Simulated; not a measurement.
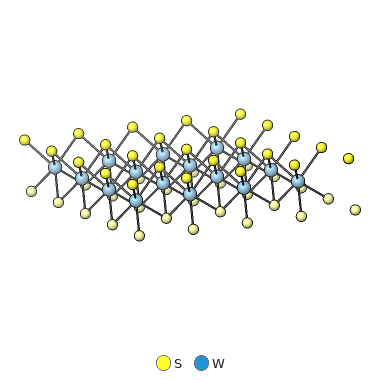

The system is O on a two-dimensional sheet of WS₂ (12 atoms of substrate and one adsorbate in a 2 × 2 cell); the picture shows it without the atoms that are moved over the map. 
- O is moved over the surface cell; relaxed at each place: the height of the adsorbate's atoms; substrate rigid; the origin of the map has the adsorbate above S9.
- Places are given modulo a cell vector. The map is drawn in real space over the plane of the surface.
- The scan uses a 6 × 6 grid; 10 points were computed and 26 follow by symmetry.
- Places are given in fractions of the 1 × 1 surface cell.
- Energies are in eV, from the lowest grid point.
- Energies and slopes of some neighbouring points disagree (a jump in structure or state, or too coarse a mesh). The magnetic moment jumps between some neighbouring points.
- Theory: DFT PBE+D3(BJ), scalar-relativistic, plane waves, PAW. Settings: cutoff 420 eV, k-mesh 6×6×1, gaussian smearing 0.05 eV, spin-polarised.

Range: position of O13 along the first surface vector from 0.000 to 0.833; position of O13 along the second surface vector from 0.000 to 0.833.

Question: Predict the map.

Answer: The lowest grid point is at the top site over a surface S atom, (0/6, 0/6) of the cell vectors. The highest grid point, a threefold hollow over a second-layer W atom, (2/6, 4/6) of the cell vectors, lies 3.31 eV above the lowest. At the lowest point the adsorbate has 1 S at 1.48 Å as nearest neighbours, at the highest 3 S at 2.61 Å. Its relaxed height above the top atom is 1.48 Å at the lowest and 1.87 Å at the highest point.

```tsv
second ↓, first →	0/6	1/6	2/6	3/6	4/6	5/6
5/6	0.32	1.10	2.86	2.86	1.10	0.32
4/6	1.49	2.86	3.31	2.86	1.49	1.03
3/6	2.93	2.86	2.86	2.93	2.65	2.65
2/6	1.49	1.10	1.49	2.65	3.19	2.65
1/6	0.32	0.32	1.03	2.65	2.65	1.03
0/6	0.00	0.32	1.49	2.93	1.49	0.32
```

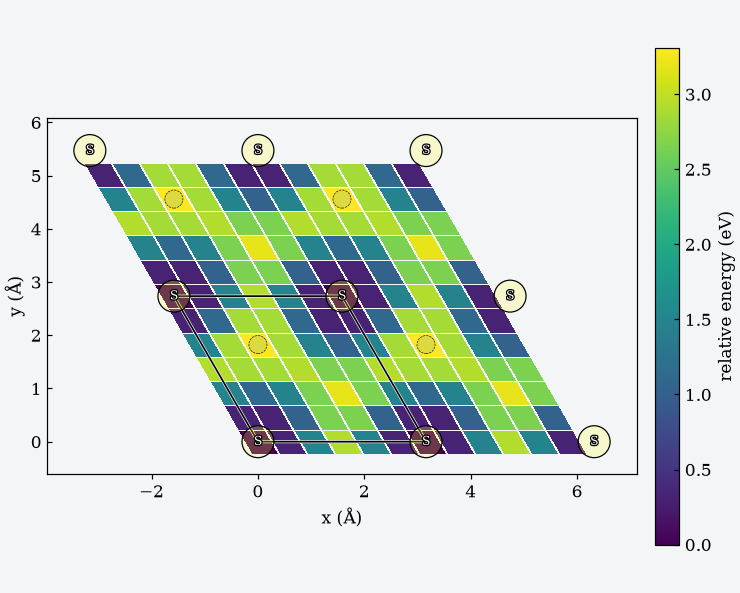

In the figure: one coloured cell a grid point, labelled circles for the atoms of the top layer and small ones for the second layer, the outline of one cell of the 2 × 2 shown.

The whole map (10 points run) took 18 min on 4 threads of Intel(R) Xeon(R) 6975P-C (Granite Rapids), on a shared host.

PAW datasets: the set soft_1.
